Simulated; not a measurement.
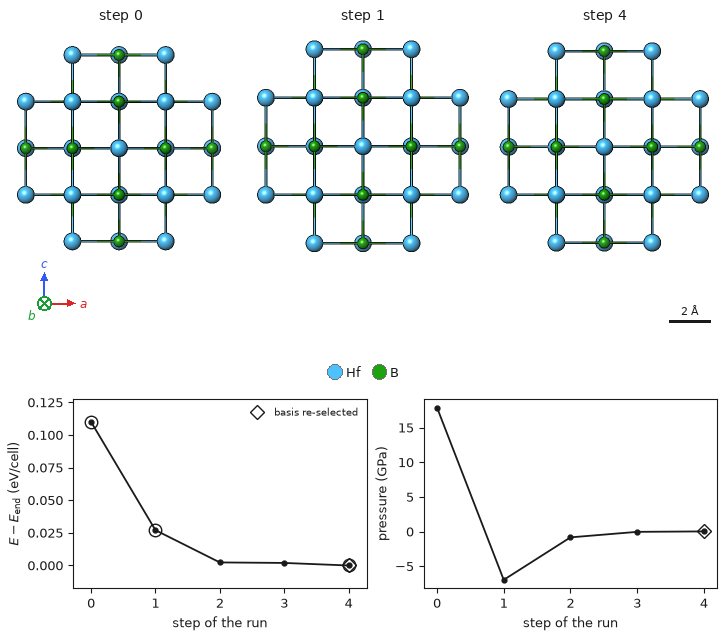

Frames of a relaxation of a crystal of HfB (set up in Fm-3m), marked on the history of the run. Style: ball-and-stick. Shown: the conventional cell (4 times the calculation's cell), along the b axis. Lengths and directions refer to the drawn axes.

The run lets cell and atoms move.

Theory: Kohn-Sham DFT of a periodic cell, LDA, built-in PAW.

Input file:
```yaml
crystal:
  lattice:
    - [0.0, 2.31, 2.31]
    - [2.31, 0.0, 2.31]
    - [2.31, 2.31, 0.0]
  atoms:
    - { symbol: Hf, position: [0.5, 0.5, 0.5] }
    - { symbol: B, position: [0.0, 0.0, 0.0] }
hamiltonian:
  xc: lda
  pseudopotentials: { kind: paw }
kpoints:
  mp_grid: { grid: [10, 10, 10] }
scf:
  occupations: { method: fermi_dirac, width: 0.05 }
output:
  forces: true
  stress: true
  eigenvalues: true
relax:
  f_tol: 0.01
  max_steps: 40
  cell: { stress_tol: 0.05 }
```

Run as
```bash
dft run input.yaml --threads 2 --pin off --max-ram 5632MiB --backend cpu --events-out ev --progress --plain --runs-dir out
```

Q: What happens along the run?

A: After 3 accepted moves (4 points after the start) the energy has fallen by 0.110 eV per cell of the calculation. All forces vanish by symmetry, so only the cell relaxes. The pressure goes from 17.91 to 0.04 GPa. At 1 point the geometry stayed and the basis and grid were re-selected for the new cell (energy shift of 2.0 meV per cell of the calculation at most each time). No atom moves by more than 0.005 Å relative to the cell. The volume changes by +8.5 %, with a = b = c 4.620 → 4.748 Å (+2.8 %). Near-neighbour distances that change, for instance: Hf–Hf 3.267 → 3.357 Å, B–Hf 2.310 → 2.374 Å. The space group stays Fm-3m (No. 225). Cost: 3.8 s on 2 threads of Arm Neoverse V2 (shared host), peak memory 0.31 GiB. Energy changes below include the shifts from bases selected anew. From step 0 to 1: volume +12.9 %, energy −83.0 meV per cell of the calculation. From step 1 to 4: volume −3.9 %, energy −27.1 meV per cell of the calculation.

```json
{"step": "0", "E − E(0), meV/atom": "0.00", "pressure, GPa": "17.91", "volume, Å³/atom": "12.326", "note": ""}
{"step": "1", "E − E(0), meV/atom": "-41.51", "pressure, GPa": "-6.95", "volume, Å³/atom": "13.918", "note": ""}
{"step": "2", "E − E(0), meV/atom": "-53.88", "pressure, GPa": "-0.82", "volume, Å³/atom": "13.433", "note": ""}
{"step": "3", "E − E(0), meV/atom": "-54.08", "pressure, GPa": "-0.03", "volume, Å³/atom": "13.376", "note": ""}
{"step": "4", "E − E(0), meV/atom": "-55.05", "pressure, GPa": "0.04", "volume, Å³/atom": "13.376", "note": "same geometry, new basis"}
```
